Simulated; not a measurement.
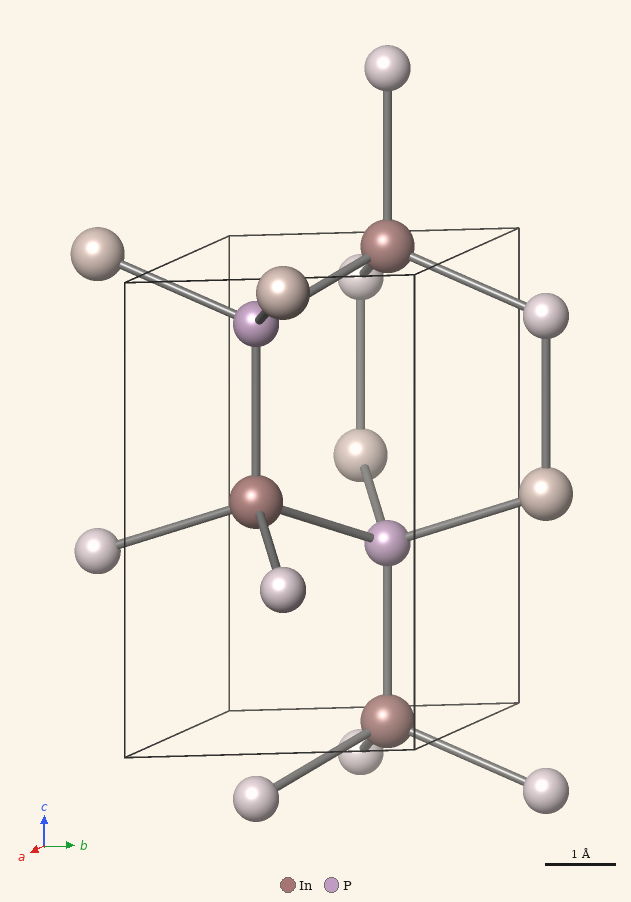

We look at a ball-and-stick model of the crystal slightly off an axis. The frame is the conventional unit cell; atoms at its boundary are shown with their periodic copies. Atoms outside the box are added where they are bonded to one inside, in fainter colours.

InP, wurtzite, space group P6_3mc (No. 186), a = 4.206 Å, b = 4.206 Å, c = 6.905 Å, α = 90.00°, β = 90.00°, γ = 120.00°. Provenance: a structure listed in the Materials Project. Earlier steps of the study may have refined or changed the cell and positions. A calculation with the program used it as input.

This one geometry was computed with an electronic-structure code (DFT, plane waves, PAW) at four levels of theory: PBE with spin-orbit coupling, PBE, PBEsol and r2SCAN.

> Which level gives the highest pressure at this volume, and what does that say about its equilibrium volume?

Highest: PBE with spin-orbit coupling (-0.1 GPa) and PBE (0.0 GPa), which points to the largest equilibrium volume. Lowest, with the smallest volume: PBEsol (-2.5 GPa). Levels within 0.5 GPa of each other can't be told apart.

> How does the band gap change with the level of theory?

PBEsol: a gap of 0.41 eV, direct; PBE with spin-orbit coupling: a gap of 0.47 eV, direct; PBE: a gap of 0.50 eV, direct; r2SCAN: a gap of 0.94 eV, direct.

> Collect the results in a table.

| level | cutoff (eV) | k-mesh of the run's cell | gap (eV) | pressure (GPa) |
| --- | --- | --- | --- | --- |
| PBE with spin-orbit coupling | 420 | 12×12×6 | 0.47 | -0.1 |
| PBE | 420 | 12×12×6 | 0.50 | 0.0 |
| PBEsol | 420 | 12×12×6 | 0.41 | -2.5 |
| r2SCAN | 500 | 12×12×6 | 0.94 | -1.7 |

Gaps are taken on the k-mesh, the band path or extra points of each run.

Wall times with 4 atoms in the input: PBE single point, 79 s; PBEsol single point, 2.2 min; PBE single point with spin-orbit coupling, 3.7 min; r2SCAN single point, 3.7 min. They ran on one thread of AMD EPYC 9R14 (Zen 4) or Arm Neoverse V1. Launch command: `dft run input.yaml --threads 1 --pin off --max-ram 2560MiB --backend cpu --events-out ev --progress --plain --runs-dir out`. The times give a sense of scale, and aren't a controlled comparison. The hosts were shared, and the program was a development build.
